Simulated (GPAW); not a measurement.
# Ta2CN (P4/mmm) in GPAW: a series of runs

The runs below take Ta2CN through relaxation of cell and atoms, with PBEsol, PBEsol+D3.

Program: GPAW 26.7.0. These are calculated values, not measurements. Logs are shortened: lines on timing, memory, paths and dates and some standing lists are left out, and cuts for length are marked. The log counts tension as positive stress, the text compression.

## Step 1: The crystal as given

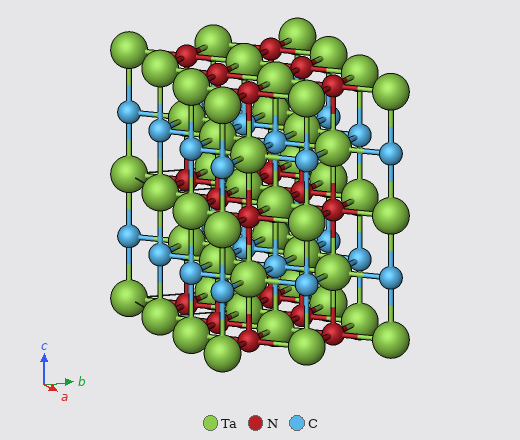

The structure, seen slightly off an axis (tantalum green, nitrogen red, carbon blue).

The cell comes from a database or a generator and needn't be the stable form of this composition.

## Step 2: Relaxation of cell and atoms, PBEsol

run.py reads:

```python
from ase import Atoms
from ase.filters import FrechetCellFilter
from ase.io import write
from ase.optimize import BFGS
from gpaw import GPAW, PW, setup_paths

setup_paths.insert(0, '.')

atoms = Atoms(['Ta', 'Ta', 'N', 'C'],
              cell=[[3.146767, 0.0, 0.0],
                    [0.0, 3.146767, 0.0],
                    [0.0, 0.0, 4.4577]],
              scaled_positions=[[0.5, 0.5, 0.5],
                                [0.0, 0.0, 0.0],
                                [0.5, 0.5, 0.0],
                                [0.0, 0.0, 0.5]],
              pbc=True)

calc = GPAW(mode=PW(800),
            xc='PBEsol',
            kpts={'size': (6, 6, 5), 'gamma': True},
            occupations={'name': 'fermi-dirac', 'width': 0.05},
            nbands=33,
            convergence={'density': 1e-05, 'forces': 0.0001},
            maxiter=150,
            txt='gpaw.txt')
atoms.calc = calc
opt = BFGS(FrechetCellFilter(atoms), trajectory='relax.traj', logfile='-')
done = opt.run(fmax=0.02, steps=60)
calc.write('gs.gpw')
write('result.traj', atoms)
print('Converged:', done)
print('Cell:', atoms.cell.cellpar().round(4))
print('Volume:', round(atoms.get_volume(), 4))
print(atoms.get_scaled_positions().round(5))
```

Potentials or basis: PAW data sets generated in the run's folder for this functional, pw.

Launch:

```console
gpaw-setup -f PBEsol C N Ta
OMP_NUM_THREADS=1 python run.py
```

gpaw.txt:

```text
__  _  _
 | _ |_)|_||  |
 |__||  | ||/\| - 26.7.0

Input parameters:
  mode=PW(ecut=800.0),
  convergence={'density': 1e-05, 'forces': 0.0001},
  kpts=MonkhorstPack(size=(6, 6, 5), gamma=True),
  maxiter=150,
  nbands=33,
  occupations=Occupations(name='fermi-dirac', width=0.05),
  xc=XC(name='PBEsol')

Diagonalizing LCAO Hamiltonian
Converting LCAO to pw mode
   .-------.
  /|       |
 * |       |
 | |  Ta   |
 C |       |
 | .-------.
 |/   N   /
 Ta------*

Atoms  # Å, Bohr magnetons
|   | symbol |        x |        y |        z |    initial magnetic moments |
|---|--------|----------|----------|----------|-----------------------------|
| 0 |     Ta | 1.573384 | 1.573384 | 2.228850 | ( 0.0000,  0.0000,  0.0000) |
| 1 |     Ta | 0.000000 | 0.000000 | 0.000000 | ( 0.0000,  0.0000,  0.0000) |
| 2 |      N | 1.573384 | 1.573384 | 0.000000 | ( 0.0000,  0.0000,  0.0000) |
| 3 |      C | 0.000000 | 0.000000 | 2.228850 | ( 0.0000,  0.0000,  0.0000) |

Unit cell  # Å
| periodic |        x |        y |        z |  lengths |    angles |
|----------|----------|----------|----------|----------|-----------|
|      yes | 3.146767 | 0.000000 | 0.000000 | 3.146767 | 90.000000 |
|      yes | 0.000000 | 3.146767 | 0.000000 | 3.146767 | 90.000000 |
|      yes | 0.000000 | 0.000000 | 4.457700 | 4.457700 | 90.000000 |

Number of symmetries: 16
Symmetry operations  # r_c * U_cc + t_c -> r_c
|    | kind |            matrix            |
|----|------|------------------------------|
|  0 |  E   |  1, 0, 0,  0, 1, 0,  0, 0, 1 |
|  1 |  σ   |  1, 0, 0,  0, 1, 0,  0, 0,-1 |
|  2 |  σ   |  1, 0, 0,  0,-1, 0,  0, 0, 1 |
|  3 |  C2  |  1, 0, 0,  0,-1, 0,  0, 0,-1 |
|  4 |  σ   |  0, 1, 0,  1, 0, 0,  0, 0, 1 |
|  5 |  C2  |  0, 1, 0,  1, 0, 0,  0, 0,-1 |
|  6 |  C4  |  0, 1, 0, -1, 0, 0,  0, 0, 1 |
|  7 |  S4  |  0, 1, 0, -1, 0, 0,  0, 0,-1 |
|  8 |  C4  |  0,-1, 0,  1, 0, 0,  0, 0, 1 |
|  9 |  S4  |  0,-1, 0,  1, 0, 0,  0, 0,-1 |
| 10 |  σ   |  0,-1, 0, -1, 0, 0,  0, 0, 1 |
| 11 |  C2  |  0,-1, 0, -1, 0, 0,  0, 0,-1 |
| 12 |  σ   | -1, 0, 0,  0, 1, 0,  0, 0, 1 |
| 13 |  C2  | -1, 0, 0,  0, 1, 0,  0, 0,-1 |
[... 213 lines left out ...]
|         26 |        20.932 |     0.000 |
|         27 |        21.852 |     0.000 |
|        ... |               |           |
|         32 |        40.432 |     0.000 |

No gap
No difference between direct/indirect transitions

Stress tensor  # eV/Ang^3
|        x |        y |        z |
|----------|----------|----------|
| 0.066035 | 0.000000 | 0.000000 |
| 0.000000 | 0.066035 | 0.000000 |
| 0.000000 | 0.000000 | 0.053152 |

Forces  # eV/Ang
|       x |       y |       z |
|---------|---------|---------|
| 0.00000 | 0.00000 | 0.00000 |  # Ta   0
| 0.00000 | 0.00000 | 0.00000 |  # Ta   1
| 0.00000 | 0.00000 | 0.00000 |  # N    2
| 0.00000 | 0.00000 | 0.00000 |  # C    3

Interpolating wave functions to new cell
   .-------.
  /|       |
 * |       |
 | |  Ta   |
 | |       |
 C .-------.
 |/   N   /
 Ta------*

Atoms  # Å, Bohr magnetons
|   | symbol |        x |        y |        z |    initial magnetic moments |
|---|--------|----------|----------|----------|-----------------------------|
| 0 |     Ta | 1.569294 | 1.569294 | 2.224186 | ( 0.0000,  0.0000,  0.0000) |
| 1 |     Ta | 0.000000 | 0.000000 | 0.000000 | ( 0.0000,  0.0000,  0.0000) |
| 2 |      N | 1.569294 | 1.569294 | 0.000000 | ( 0.0000,  0.0000,  0.0000) |
| 3 |      C | 0.000000 | 0.000000 | 2.224186 | ( 0.0000,  0.0000,  0.0000) |

Unit cell  # Å
| periodic |        x |        y |        z |  lengths |    angles |
|----------|----------|----------|----------|----------|-----------|
|      yes | 3.138588 | 0.000000 | 0.000000 | 3.138588 | 90.000000 |
|      yes | 0.000000 | 3.138588 | 0.000000 | 3.138588 | 90.000000 |
|      yes | 0.000000 | 0.000000 | 4.448372 | 4.448372 | 90.000000 |

Number of symmetries: 16
Symmetry operations  # r_c * U_cc + t_c -> r_c
|    | kind |            matrix            |
|----|------|------------------------------|
|  0 |  E   |  1, 0, 0,  0, 1, 0,  0, 0, 1 |
|  1 |  σ   |  1, 0, 0,  0, 1, 0,  0, 0,-1 |
|  2 |  σ   |  1, 0, 0,  0,-1, 0,  0, 0, 1 |
|  3 |  C2  |  1, 0, 0,  0,-1, 0,  0, 0,-1 |
|  4 |  σ   |  0, 1, 0,  1, 0, 0,  0, 0, 1 |
|  5 |  C2  |  0, 1, 0,  1, 0, 0,  0, 0,-1 |
|  6 |  C4  |  0, 1, 0, -1, 0, 0,  0, 0, 1 |
|  7 |  S4  |  0, 1, 0, -1, 0, 0,  0, 0,-1 |
|  8 |  C4  |  0,-1, 0,  1, 0, 0,  0, 0, 1 |
|  9 |  S4  |  0,-1, 0,  1, 0, 0,  0, 0,-1 |
| 10 |  σ   |  0,-1, 0, -1, 0, 0,  0, 0, 1 |
| 11 |  C2  |  0,-1, 0, -1, 0, 0,  0, 0,-1 |
| 12 |  σ   | -1, 0, 0,  0, 1, 0,  0, 0, 1 |
| 13 |  C2  | -1, 0, 0,  0, 1, 0,  0, 0,-1 |
[... 210 lines left out ...]
|         26 |        21.129 |     0.000 |
|         27 |        22.071 |     0.000 |
|        ... |               |           |
|         32 |        40.725 |     0.000 |

No gap
No difference between direct/indirect transitions

Stress tensor  # eV/Ang^3
|        x |        y |        z |
|----------|----------|----------|
| 0.051181 | 0.000000 | 0.000000 |
| 0.000000 | 0.051181 | 0.000000 |
| 0.000000 | 0.000000 | 0.040082 |

Forces  # eV/Ang
|        x |        y |       z |
|----------|----------|---------|
|  0.00000 |  0.00000 | 0.00000 |  # Ta   0
|  0.00000 |  0.00000 | 0.00000 |  # Ta   1
|  0.00000 |  0.00000 | 0.00000 |  # N    2
| -0.00000 | -0.00000 | 0.00000 |  # C    3

Interpolating wave functions to new cell

       C    Ta

       Ta   N
[... 245 lines left out ...]
|         26 |        21.775 |     0.000 |
|         27 |        22.792 |     0.000 |
|        ... |               |           |
|         32 |        34.690 |     0.000 |

No gap
No difference between direct/indirect transitions

Stress tensor  # eV/Ang^3
|         x |         y |         z |
|-----------|-----------|-----------|
| -0.000817 |  0.000000 |  0.000000 |
|  0.000000 | -0.000817 |  0.000000 |
|  0.000000 |  0.000000 | -0.004461 |

Forces  # eV/Ang
|        x |       y |       z |
|----------|---------|---------|
|  0.00000 | 0.00000 | 0.00000 |  # Ta   0
| -0.00000 | 0.00000 | 0.00000 |  # Ta   1
| -0.00000 | 0.00000 | 0.00000 |  # N    2
|  0.00000 | 0.00000 | 0.00000 |  # C    3

Interpolating wave functions to new cell

       C    Ta

       Ta   N
[... 244 lines left out ...]
|         26 |        21.749 |     0.000 |
|         27 |        22.766 |     0.000 |
|        ... |               |           |
|         32 |        34.660 |     0.000 |

No gap
No difference between direct/indirect transitions

Stress tensor  # eV/Ang^3
|        x |        y |         z |
|----------|----------|-----------|
| 0.000989 | 0.000000 |  0.000000 |
| 0.000000 | 0.000989 |  0.000000 |
| 0.000000 | 0.000000 | -0.002330 |

Forces  # eV/Ang
|        x |        y |       z |
|----------|----------|---------|
| -0.00000 |  0.00000 | 0.00000 |  # Ta   0
|  0.00000 | -0.00000 | 0.00000 |  # Ta   1
| -0.00000 | -0.00000 | 0.00000 |  # N    2
|  0.00000 |  0.00000 | 0.00000 |  # C    3

Interpolating wave functions to new cell

       C    Ta

       Ta   N
[... 186 lines left out ...]
convergence criteria:
- Maximum integral of absolute [dens]ity change: 1e-05 electrons / valence electron
- Maximum change in the atomic [forces] across last 2 cycles: 0.0001 eV/Ang OR
Maximum error relative to the maximum force is below inf
- Maximum [total energy] change in last 3 cyles: 0.0005 eV / valence electron
- Maximum integral of absolute [eigenst]ate change: 4e-08 eV^2 / valence electron
maximum number of iterations: 150

SCF iterations
|iter     | |      energy | eigst |  dens |force |
|---------|-|-------------|-------|-------|------|
|iter:   1| |  -43.010508 | -4.90 |       |      |
|iter:   2| |  -43.010510 | -8.04c| -3.53 |      |
|iter:   3| |  -43.010522c| -6.92 | -3.55 |      |
|iter:   4| |  -43.010530c| -7.68c| -4.18 |      |
|iter:   5| |  -43.010526c| -7.80c| -4.34 |      |
|iter:   6| |  -43.010525c| -8.34c| -4.69 |      |
|iter:   7| |  -43.010526c| -8.83c| -4.94 |      |
|iter:   8| |  -43.010526c| -9.71c| -5.57c|      |
|iter:   9| |  -43.010526c|-10.36c| -5.90c|-28.49c|

Converged in 9 steps
Energy contributions relative to reference atoms: (reference = -850591.212673)

Energy contributions:
  Kinetic:          36.302272
  Coulomb:         -37.386766
  Zero:             -0.259118
  External:          0.000000
  Xc:              -41.660881
  Entropy:          -0.012065
  Spinorbit:         0.000000
  ----------------------------
  Free energy:     -43.016558
  Extrapolated:    -43.010526
[... 23 lines left out ...]
|         26 |        21.744 |     0.000 |
|         27 |        22.763 |     0.000 |
|        ... |               |           |
|         32 |        34.657 |     0.000 |

No gap
No difference between direct/indirect transitions

Stress tensor  # eV/Ang^3
|        x |        y |         z |
|----------|----------|-----------|
| 0.001047 | 0.000000 |  0.000000 |
| 0.000000 | 0.001047 |  0.000000 |
| 0.000000 | 0.000000 | -0.001584 |

Forces  # eV/Ang
|        x |       y |       z |
|----------|---------|---------|
| -0.00000 | 0.00000 | 0.00000 |  # Ta   0
|  0.00000 | 0.00000 | 0.00000 |  # Ta   1
| -0.00000 | 0.00000 | 0.00000 |  # N    2
|  0.00000 | 0.00000 | 0.00000 |  # C    3

# Writing to gs.gpw (mode='')
```

It took 3.4 min on 1 thread of Intel Xeon Platinum 8259CL at 2.50GHz (Skylake/Cascade Lake), shared host; peak memory 0.3 GiB.

What came out:

* Free energy: -43.0166 eV
* Relaxed volume: 10.71 Å³/atom
* Relaxed cell: a = 3.113 Å, b = 3.113 Å, c = 4.421 Å, α = 90.00°, β = 90.00°, γ = 90.00°
* Space group after relaxing: P4/mmm (No. 123)
* Energy gained by relaxing: 9.6 meV/atom
* Ionic steps: 5
* Pressure after relaxing: 0.0 GPa
* Band gap on the k mesh: none (metal or under the smearing width)

Step by step:
| step | energy change (eV) | largest force (eV/Å) | pressure (GPa) | volume (Å³) |
| --- | --- | --- | --- | --- |
| 1 | 0.0000 | 0.0000 | -9.89 | 44.14 |
| 2 | -0.0169 | 0.0000 | -7.61 | 43.82 |
| 3 | -0.0383 | 0.0000 | 0.33 | 42.80 |
| 4 | -0.0384 | 0.0000 | 0.02 | 42.83 |
| 5 | -0.0384 | 0.0000 | -0.03 | 42.84 |

Final structure:
```cif
data_structure
_symmetry_space_group_name_H-M 'P 1'
_symmetry_Int_Tables_number 1
_cell_length_a 3.1128
_cell_length_b 3.1128
_cell_length_c 4.4211
_cell_angle_alpha 90.000
_cell_angle_beta 90.000
_cell_angle_gamma 90.000
_cell_volume 42.84
loop_
_atom_site_label
_atom_site_type_symbol
_atom_site_fract_x
_atom_site_fract_y
_atom_site_fract_z
_atom_site_occupancy
Ta1 Ta 0.50000 0.50000 0.50000 1
Ta2 Ta 0.00000 0.00000 0.00000 1
N1 N 0.50000 0.50000 0.00000 1
C1 C 0.00000 0.00000 0.50000 1
```

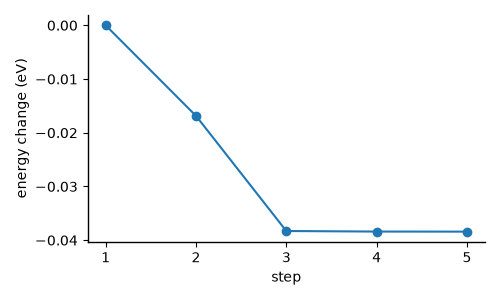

Energy along the run.

Caveat: the grids may change between steps.

## Step 3: Relaxation of cell and atoms, PBEsol+D3

Changes to run.py since step 2:

```diff
@@ -1,2 +1,3 @@
 from ase import Atoms
+from ase.calculators.mixing import SumCalculator
 from ase.filters import FrechetCellFilter
@@ -4,2 +5,3 @@
 from ase.optimize import BFGS
+from dftd3.ase import DFTD3
 from gpaw import GPAW, PW, setup_paths
@@ -26,3 +28,3 @@
             txt='gpaw.txt')
-atoms.calc = calc
+atoms.calc = SumCalculator([calc, DFTD3(method='pbesol', damping='d3zero')])
 opt = BFGS(FrechetCellFilter(atoms), trajectory='relax.traj', logfile='-')
```

Potentials or basis: PAW data sets generated in the run's folder for this functional, pw.

Launch:

```console
gpaw-setup -f PBEsol C N Ta
OMP_NUM_THREADS=1 python run.py
```

It took 3.4 min on 1 thread of Intel Xeon Platinum 8259CL at 2.50GHz (Skylake/Cascade Lake), shared host; peak memory 0.31 GiB.

Results (log left out):

| Property | Result |
| --- | --- |
| Free energy | -44.2172 eV |
| Relaxed volume | 10.55 Å³/atom |
| Relaxed cell | a = 3.097 Å, b = 3.097 Å, c = 4.398 Å, α = 90.00°, β = 90.00°, γ = 90.00° |
| Space group after relaxing | P4/mmm (No. 123) |
| Energy gained by relaxing | 22.7 meV/atom |
| Ionic steps | 5 |
| Pressure after relaxing | 0.0 GPa |
| Band gap on the k mesh | none (metal or under the smearing width) |
| Dispersion energy per atom | -0.303 eV |

Stress tensor (GPa, compression positive):
```
-0.14  0.00  0.00
 0.00 -0.14  0.00
 0.00  0.00  0.26
```

The path:
```
step  energy change (eV)  largest force (eV/Å)  pressure (GPa)  volume (Å³)
   1              0.0000                0.0000          -14.99        44.14
   2             -0.0392                0.0000          -11.61        43.66
   3             -0.0904                0.0000            0.71        42.10
   4             -0.0908                0.0000           -0.01        42.18
   5             -0.0909                0.0000            0.00        42.18
```

Final structure:
```xyz
4
Lattice="3.0969 0.0000 0.0000 0.0000 3.0969 0.0000 0.0000 0.0000 4.3980" Properties=species:S:1:pos:R:3 pbc="T T T"
Ta    1.5485    1.5485    2.1990
Ta    0.0000    0.0000    0.0000
N     1.5485    1.5485    0.0000
C     0.0000    0.0000    2.1990
```

Levels at points of the mesh, in eV from the Fermi level:
```
           k point  band 16  band 17  band 18  band 19  band 20  band 21
(0.00, 0.00, 0.00)    -1.79    -1.75    -1.75    -1.12    -1.12     0.36
(0.50, 0.00, 0.00)    -5.24     0.73     0.89     0.93     2.11     2.69
(0.50, 0.50, 0.00)    -2.81    -2.81    -1.90     2.47     2.48     3.83
```

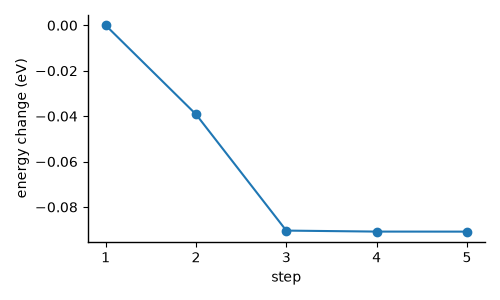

Energy along the run.

Caveat: the grids may change between steps. The run has no spin-orbit coupling, so splittings on Ta are missing.
